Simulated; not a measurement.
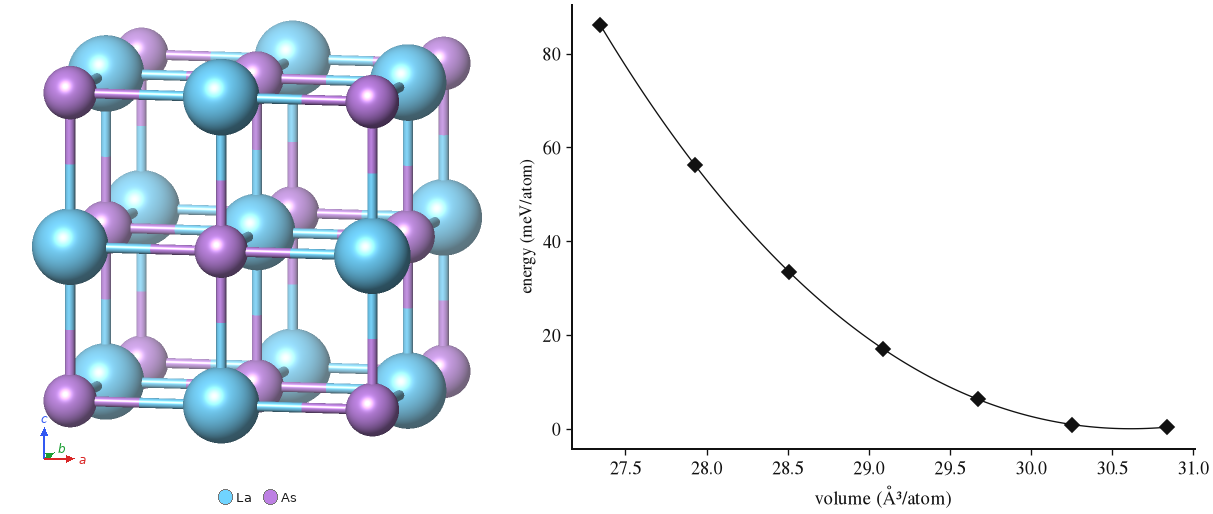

The plot gives the computed energy against volume for LaAs, space group Fm-3m (No. 225). The conventional cell is drawn beside the plot.

The given structure:
```
CELL_PARAMETERS angstrom
0.00000 3.07550 3.07550
3.07550 0.00000 3.07550
3.07550 3.07550 0.00000
ATOMIC_POSITIONS crystal
La 0.50000 0.50000 0.50000
As 0.00000 0.00000 0.00000
```

Method: all-electron LAPW DFT, no spin polarisation; energies at scaled volumes of the given cell, shape and fractions fixed, counted from the fit's minimum, third-order Birch-Murnaghan fit. Level: r2SCAN. Hubbard U: La f 7 eV.

```tsv
setting	value
k mesh	8×8×8
occupations	Fermi–Dirac
smearing width	0.01 eV
potentials	all electron LAPW, non relativistic
program settings	basis error eV/atom 0.002
```

From this curve and the settings, what does the calculation give for the pressure at the same points?

The pressure falls from 9.27 GPa at volume 27.34 Å³/atom to −0.49 GPa at 30.84 Å³/atom, and changes sign near 30.61 Å³/atom.

```
volume (Å³/atom)  pressure (GPa)
           27.34            9.27
           27.93            7.23
           28.51            5.37
           29.09            3.73
           29.67            2.21
           30.25            0.80
           30.84           -0.49
```

Limits of the calculation: the program warns: filled band counts differ across k points.

The r2SCAN+U equation of state behind this (2 atoms in its input) took 34 s of wall time on 2 threads of Arm Neoverse V2. The host was shared, and the program was a development build.
